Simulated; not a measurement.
## Nudged elastic band, with input and output: Ge₇Se₈ (charge −2) (part 4 of 4)

Continued. System: Ge₇Se₈ (defect cell, 15 atoms in the cell, total charge −2). Method: DFT PBE+D3(BJ), scalar-relativistic, plane waves, PAW, no spin polarisation; cutoff 420 eV, 4×4×2 k-mesh, Gaussian smearing of 0.05 eV. The structure derives from an entry of the Crystallography Open Database. The run did not end well. It belongs to a series of runs on one base structure; here: band between the two ends.

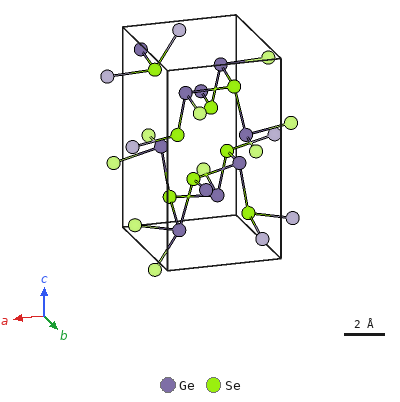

Figure 1. The structure as given in the input (ball-and-stick view of the cell of the calculation, seen at an oblique angle; neighbours outside the cell are drawn fainter).

### Output, continued
```
  k-point 19: bands = ["-40.2928", "-40.2908", "-40.2637", "-40.2428", "-40.2380", "-40.1629", "-40.1620", "-40.1201", "-40.1152", "-40.1020", "-40.0545", "-40.0533", "-39.9973", "-39.9879", "-39.9859", "-39.9857", "-39.9705", "-39.9217", "-39.9010", "-39.8865", "-39.7774", "-39.7735", "-39.7718", "-39.7689", "-39.7320", "-39.7117", "-39.7027", "-39.6801", "-39.6726", "-39.6547", "-39.6521", "-39.6468", "-39.6130", "-39.6099", "-39.5712", "-39.5568", "-39.5358", "-39.5091", "-39.4940", "-39.4672", "-17.4947", "-17.4894", "-17.4839", "-17.4729", "-17.4694", "-17.2730", "-17.2707", "-17.2429", "-17.2354", "-17.2199", "-17.1483", "-17.1441", "-17.1208", "-17.1186", "-17.1040", "-17.0998", "-17.0930", "-17.0765", "-17.0665", "-17.0602", "-17.0584", "-17.0416", "-17.0400", "-17.0349", "-17.0299", "-17.0254", "-17.0190", "-17.0080", "-17.0054", "-16.9917", "-16.9794", "-16.9733", "-16.9628", "-16.9579", "-16.9411", "-6.0919", "-5.8409", "-5.6445", "-5.4087", "-5.2639", "-5.1323", "-5.0409", "-4.9018", "-1.3417", "-1.0376", "-0.9809", "-0.7699", "-0.4937", "-0.2496", "-0.0329", "3.4946", "4.0391", "4.2996", "4.3912", "4.5789", "4.6531", "4.8824", "4.9679", "5.1048", "5.1841", "5.3326", "5.4618", "5.4788", "5.5450", "5.5712", "5.8133", "5.9909", "6.2255", "6.4056", "6.6112", "6.8629", "7.0131", "7.1173", "7.4348", "8.3001", "8.7260", "8.8331", "8.9953", "9.0561", "9.1677", "9.3201", "9.5881", "9.8491", "9.8941", "10.0305", "10.1113", "10.4030", "10.6595", "10.8006", "10.8792", "11.0717", "11.1557", "11.7514", "12.0114", "12.1063", "14.2017", "14.6806"]
End of that report.
this run last wrote the band of iteration 5 to [file]
Error: NEB band did not converge after 5 iterations: max|band force component| = 5.71e-1 eV/Å (threshold 5.0e-2); raise `neb.max_iterations` in a new run, which can start from the last band evaluated (`neb.initial_path`, with `crystal.atoms` and `neb.final_atoms` set to its first and last images), add images, or start from endpoints closer to local minima. Where this run's directory can be resumed (`checkpoint.write`), a resume goes on for up to `neb.max_iterations` more; to start a new run from the last band, take its images' positions from the `neb_iteration` event of iteration 5 (`data.images[].positions_ang`), in the event stream of the run that computed that iteration (not this run's, if it was resumed behind it). With `checkpoint.write`, `steps/00-neb/state/checkpoint.json` in the run directory holds the last saved band, under `neb.evaluated.images[].positions_ang` (a band under a hybrid functional on support functions is neither saved nor resumed: `neb.initial_path` says where its path is): check the last entry of `neb.iterations` there, which is earlier than 5 if that iteration was not saved or its write failed. If the band's step has no `state` directory and holds `state.next`, a write was cut short, and the file is under `state.next` instead (behind a loss of power it can be under `state.prev`)
this run wrote the band of iteration 5 to [file] as well, whether or not its events were kept: a new run's `neb.initial_path` can list its `images[].positions_ang`
a run's events are kept only if it was started with --events-out <file>, and are in that file
```

### The last band as extended XYZ (Å, eV, eV/Å)
```
15
Lattice="0.0000 -3.8767 -4.4288 0.0000 -3.8767 4.4288 -10.9624 0.0000 0.0000" Properties=species:S:1:pos:R:3:forces:R:3 image=0 energy=-73810.01156
Ge   -6.8726   -4.8459    2.9523    0.0034   0.0000  -0.0067
Ge   -9.4853   -2.8634    0.5587    0.0005   0.0051   0.0045
Ge   -9.4853   -6.8285    0.5587    0.0005  -0.0051   0.0045
Ge   -0.9235   -4.8459   -0.7824    0.0003   0.0000   0.0051
Ge   -1.3501   -0.9692   -0.5607   -0.0024   0.0000  -0.0024
Ge   -4.3371   -2.9604    1.6513   -0.0039  -0.0014  -0.0004
Ge   -4.3371   -2.8547   -2.7775   -0.0039   0.0014  -0.0004
Se   -9.4504   -4.8459   -2.1462   -0.0037   0.0000  -0.0123
Se   -9.3935   -4.8459    2.2912   -0.0119   0.0000   0.0066
Se   -7.0531   -2.9480    0.0620    0.0008  -0.0023   0.0011
Se   -7.0531   -6.7438    0.0620    0.0008   0.0023   0.0011
Se   -3.8818   -4.8459    0.0109   -0.0055   0.0000  -0.0020
Se   -3.8890   -0.9692   -0.0256   -0.0025   0.0000  -0.0006
Se   -1.6775   -2.9343    2.1415    0.0138   0.0002   0.0010
Se   -1.6775   -2.8808   -2.2874    0.0138  -0.0002   0.0010
15
Lattice="0.0000 -3.8767 -4.4288 0.0000 -3.8767 4.4288 -10.9624 0.0000 0.0000" Properties=species:S:1:pos:R:3:forces:R:3 image=1 energy=-73809.60050
Ge   -6.7366   -4.8742    2.9488   -0.1660   0.0966  -0.0042
Ge   -9.4236   -2.8345    0.6472    0.0000   0.1001   0.0607
Ge   -9.3645   -6.8308    0.5838   -0.1742  -0.0364   0.0075
Ge   -1.1743   -4.8971   -0.7451   -0.1525   0.0563   0.2067
Ge   -1.4908   -0.9552   -0.5650    0.1621  -0.1579   0.0754
Ge   -4.7509   -2.6685    1.7891    0.2870  -0.3335  -0.5047
Ge   -4.3532   -2.7991   -2.8652   -0.0117   0.1746   0.1301
Se   -9.3237   -4.8010   -2.0894   -0.2202  -0.1607  -0.1286
Se   -9.2408   -4.8607    2.3134   -0.2740   0.0584   0.0242
Se   -6.9458   -2.9744    0.0485   -0.1704  -0.0407   0.0368
Se   -6.9204   -6.7712    0.0771   -0.2672   0.0304  -0.1626
Se   -3.9405   -4.8029   -0.1016    0.1454   0.2097   0.2537
Se   -4.0110   -0.8982   -0.0551    0.2118  -0.3000   0.2597
Se   -1.8869   -2.9800    2.1938    0.2309   0.1852  -0.2432
Se   -1.7543   -2.9111   -2.3030    0.3989   0.1178  -0.0115
15
Lattice="0.0000 -3.8767 -4.4288 0.0000 -3.8767 4.4288 -10.9624 0.0000 0.0000" Properties=species:S:1:pos:R:3:forces:R:3 image=2 energy=-73809.52919
Ge   -6.8585   -5.0194    2.8968   -0.1027   0.1444  -0.0099
Ge   -9.5582   -2.8663    0.6413    0.0078  -0.0684  -0.0743
Ge   -9.5197   -6.9134    0.4869    0.1151   0.0062   0.0600
Ge   -1.3038   -4.8530   -0.6289    0.0254   0.1348   0.0547
Ge   -1.3594   -0.8813   -0.5163   -0.0056   0.0101  -0.0498
Ge   -4.9992   -2.4060    1.9512    0.3883  -0.3608  -0.3092
Ge   -4.1574   -2.6558   -2.8426   -0.0386  -0.0714   0.1266
Se   -9.3388   -4.8618   -2.1831   -0.1407   0.1220   0.0610
Se   -9.3886   -4.9523    2.2731    0.0249   0.0375   0.0112
Se   -7.0549   -3.0566    0.0803    0.0408  -0.0265   0.0083
Se   -7.0199   -6.8764   -0.0193   -0.1059   0.0712   0.0760
Se   -3.8842   -4.6672   -0.0788   -0.0934   0.1161  -0.0194
Se   -3.9281   -0.8427    0.0483   -0.0075   0.0315   0.0159
Se   -1.8070   -2.8932    2.2251   -0.0303  -0.0895   0.0203
Se   -1.5898   -2.7904   -2.2883   -0.0775  -0.0571   0.0286
15
Lattice="0.0000 -3.8767 -4.4288 0.0000 -3.8767 4.4288 -10.9624 0.0000 0.0000" Properties=species:S:1:pos:R:3:forces:R:3 image=3 energy=-73809.12010
Ge   -6.8308   -5.0675    2.8728   -0.0560   0.0738  -0.0924
Ge   -9.6274   -2.8921    0.6286    0.0304  -0.0668  -0.0864
Ge   -9.5582   -6.9091    0.5090    0.0323  -0.0020   0.0660
Ge   -1.3350   -4.8614   -0.6286   -0.0304   0.0668   0.0864
Ge   -1.4042   -0.8444   -0.5090   -0.0323   0.0020  -0.0660
Ge   -5.4812   -1.9384    2.2144    0.0000   0.0000   0.0000
Ge   -4.1316   -2.6859   -2.8728    0.0560  -0.0738   0.0924
Se   -9.2459   -4.8711   -2.2042   -0.0125   0.0754   0.0035
Se   -9.3687   -4.9564    2.2725    0.0118   0.0288   0.0188
Se   -7.0840   -3.1019    0.0435    0.0506  -0.0576   0.0694
Se   -7.0279   -6.9243    0.0029   -0.0183  -0.0201   0.0354
Se   -3.8784   -4.6516   -0.0436   -0.0505   0.0576  -0.0694
Se   -3.9345   -0.8292   -0.0029    0.0183   0.0201  -0.0354
Se   -1.7165   -2.8824    2.2042    0.0125  -0.0753  -0.0035
Se   -1.5937   -2.7970   -2.2725   -0.0118  -0.0288  -0.0188
15
Lattice="0.0000 -3.8767 -4.4288 0.0000 -3.8767 4.4288 -10.9624 0.0000 0.0000" Properties=species:S:1:pos:R:3:forces:R:3 image=4 energy=-73809.52920
Ge   -6.8050   -5.0977    2.8426    0.0386   0.0714  -0.1267
Ge   -9.6586   -2.9005    0.6288   -0.0255  -0.1348  -0.0547
Ge   -9.6031   -6.8722    0.5162    0.0057  -0.0101   0.0499
Ge   -1.4042   -4.8872   -0.6413   -0.0078   0.0684   0.0742
Ge   -1.4427   -0.8401   -0.4868   -0.1150  -0.0062  -0.0600
Ge   -5.9632   -1.4707    2.4777   -0.3883   0.3608   0.3092
Ge   -4.1039   -2.7341   -2.8968    0.1026  -0.1444   0.0099
Se   -9.1554   -4.8603   -2.2251    0.0303   0.0895  -0.0203
Se   -9.3726   -4.9631    2.2883    0.0776   0.0571  -0.0285
Se   -7.0782   -3.0864    0.0788    0.0935  -0.1160   0.0193
Se   -7.0343   -6.9108   -0.0483    0.0076  -0.0315  -0.0159
Se   -3.9074   -4.6968   -0.0803   -0.0408   0.0265  -0.0083
Se   -3.9424   -0.8771    0.0193    0.1058  -0.0712  -0.0760
Se   -1.6235   -2.8917    2.1831    0.1407  -0.1219  -0.0609
Se   -1.5737   -2.8011   -2.2731   -0.0249  -0.0375  -0.0112
15
Lattice="0.0000 -3.8767 -4.4288 0.0000 -3.8767 4.4288 -10.9624 0.0000 0.0000" Properties=species:S:1:pos:R:3:forces:R:3 image=5 energy=-73809.60078
Ge   -6.6092   -4.9544    2.8653    0.0117  -0.1745  -0.1303
Ge   -9.7882   -2.8564    0.7451    0.1525  -0.0563  -0.2064
Ge   -9.4717   -6.7982    0.5650   -0.1621   0.1578  -0.0753
Ge   -1.5387   -4.9190   -0.6473    0.0000  -0.1000  -0.0606
Ge   -1.5978   -0.9226   -0.5838    0.1740   0.0363  -0.0075
Ge   -6.2115   -1.2082    2.6398   -0.2870   0.3337   0.5049
Ge   -4.2257   -2.8793   -2.9488    0.1659  -0.0967   0.0042
Se   -9.0756   -4.7735   -2.1939   -0.2308  -0.1853   0.2429
Se   -9.2081   -4.8424    2.3030   -0.3989  -0.1177   0.0113
Se   -7.0219   -2.9507    0.1015   -0.1454  -0.2097  -0.2536
Se   -6.9515   -6.8552    0.0552   -0.2116   0.2999  -0.2596
Se   -4.0166   -4.7791   -0.0485    0.1701   0.0407  -0.0368
Se   -4.0419   -0.9823   -0.0770    0.2672  -0.0304   0.1626
Se   -1.6386   -2.9525    2.0895    0.2201   0.1606   0.1284
Se   -1.7216   -2.8928   -2.3135    0.2740  -0.0583  -0.0241
15
Lattice="0.0000 -3.8767 -4.4288 0.0000 -3.8767 4.4288 -10.9624 0.0000 0.0000" Properties=species:S:1:pos:R:3:forces:R:3 image=6 energy=-73810.01156
Ge   -6.6253   -4.8988    2.7776    0.0039  -0.0014   0.0004
Ge  -10.0390   -2.9076    0.7825   -0.0002   0.0000  -0.0052
Ge   -9.6122   -6.7843    0.5607    0.0023   0.0000   0.0023
Ge   -1.4771   -4.8901   -0.5587   -0.0006  -0.0051  -0.0045
Ge   -1.4771   -0.9250   -0.5587   -0.0006   0.0051  -0.0045
Ge   -6.6253   -0.9163    2.7776    0.0039   0.0014   0.0004
Ge   -4.0898   -2.9076   -2.9523   -0.0035   0.0000   0.0068
Se   -9.2850   -4.8192   -2.1415   -0.0137  -0.0002  -0.0009
Se   -9.2850   -4.8726    2.2873   -0.0137   0.0002  -0.0009
Se   -7.0807   -2.9076   -0.0109    0.0055   0.0000   0.0019
Se   -7.0733   -6.7843    0.0257    0.0025   0.0000   0.0005
Se   -3.9092   -4.8054   -0.0620   -0.0008   0.0022  -0.0012
Se   -3.9092   -1.0097   -0.0620   -0.0008  -0.0022  -0.0012
Se   -1.5120   -2.9076    2.1463    0.0037   0.0000   0.0124
Se   -1.5688   -2.9076   -2.2913    0.0119   0.0000  -0.0065
```

This output came from the following input.

### The input
```yaml
crystal:
  lattice:
    - [0.0, -3.8767405791, -4.4288126076]
    - [0.0, -3.8767405791, 4.4288126076]
    - [-10.962394547, 0.0, 0.0]
  atoms:
    - { symbol: Ge, position: [0.2916987737, 0.9583012263, 0.6269255865] }
    - { symbol: Ge, position: [0.3062268727, 0.4323829087, 0.8652548885] }
    - { symbol: Ge, position: [0.8176170913, 0.9437731273, 0.8652548885] }
    - { symbol: Ge, position: [0.7133337028, 0.5366662972, 0.0842471156] }
    - { symbol: Ge, position: [0.1883044643, 0.0616955357, 0.1231580078] }
    - { symbol: Ge, position: [0.1953933237, 0.5682434229, 0.3956312244] }
    - { symbol: Ge, position: [0.6817565771, 0.0546066763, 0.3956312244] }
    - { symbol: Se, position: [0.8673037747, 0.3826962253, 0.8620757114] }
    - { symbol: Se, position: [0.3663279487, 0.8836720513, 0.8568872894] }
    - { symbol: Se, position: [0.3732153459, 0.3872246796, 0.643394231] }
    - { symbol: Se, position: [0.8627753204, 0.8767846541, 0.643394231] }
    - { symbol: Se, position: [0.623773827, 0.626226173, 0.3540997569] }
    - { symbol: Se, position: [0.127893226, 0.122106774, 0.3547610464] }
    - { symbol: Se, position: [0.1366824078, 0.6202113521, 0.153019656] }
    - { symbol: Se, position: [0.6297886479, 0.1133175922, 0.153019656] }
total_charge: -2
basis:
  ecutwfc: 420
kpoints:
  mp_grid: { grid: [4, 4, 2] }
hamiltonian:
  xc: pbe
  dispersion: d3bj
scf:
  occupations: { method: gaussian, width: 0.05 }
output:
  forces: true
neb:
  images: 5
  f_tol: 0.05
  max_iterations: 5
  order_check: false
  final_atoms:
    - { symbol: Ge, position: [0.3182406004, 0.9453950636, 0.6043680216] }
    - { symbol: Ge, position: [0.2866615139, 0.4633384861, 0.9157655918] }
    - { symbol: Ge, position: [0.8116959042, 0.9383040958, 0.8768341579] }
    - { symbol: Ge, position: [0.6937720148, 0.5676136292, 0.1347430619] }
    - { symbol: Ge, position: [0.1823863708, 0.0562279852, 0.1347430619] }
    - { symbol: Ge, position: [-0.1953950636, 0.4317593996, 0.6043680216] }
    - { symbol: Ge, position: [0.708305332, 0.041694668, 0.3730713781] }
    - { symbol: Se, position: [0.86332045, 0.379789431, 0.8469825167] }
    - { symbol: Se, position: [0.370210569, 0.88667955, 0.8469825167] }
    - { symbol: Se, position: [0.3762270218, 0.3737729782, 0.6459042871] }
    - { symbol: Se, position: [0.8721022359, 0.8778977641, 0.6452334427] }
    - { symbol: Se, position: [0.6267775664, 0.6127699025, 0.3566043017] }
    - { symbol: Se, position: [0.1372300975, 0.1232224336, 0.3566043017] }
    - { symbol: Se, position: [0.1326939136, 0.6173060864, 0.1379297268] }
    - { symbol: Se, position: [0.6336801692, 0.1163198308, 0.1431110981] }
  climbing: immediate
```

Launched with:
```bash
dft run input.yaml --threads 4 --pin off --max-ram 9216MiB --backend cpu --events-out ev --progress --plain --runs-dir out
```

### What the run reported

- outcome: not converged
- highest image above the start (band not converged): 0.891 eV
- highest image above the end: 0.891 eV
- hardware: 4 threads of AMD EPYC (Zen 5), 128 GiB of memory available, shared host
- wall time: 5.1 min (CPU time 13 min)
- peak memory: 4.3 GiB

The run did not converge: “NEB band did not converge after 5 iterations: max|band force component| = 5.71e-1 eV/Å (threshold 5.0e-2); raise `neb.max_iterations` in a new run, which can start from the last band evaluated (`neb.initial_path`, with `crystal.atoms` and `neb.final_atoms` set to its first and last images), add images, or start from endpoints closer to local minima …” Its last values aren't those of a finished run.
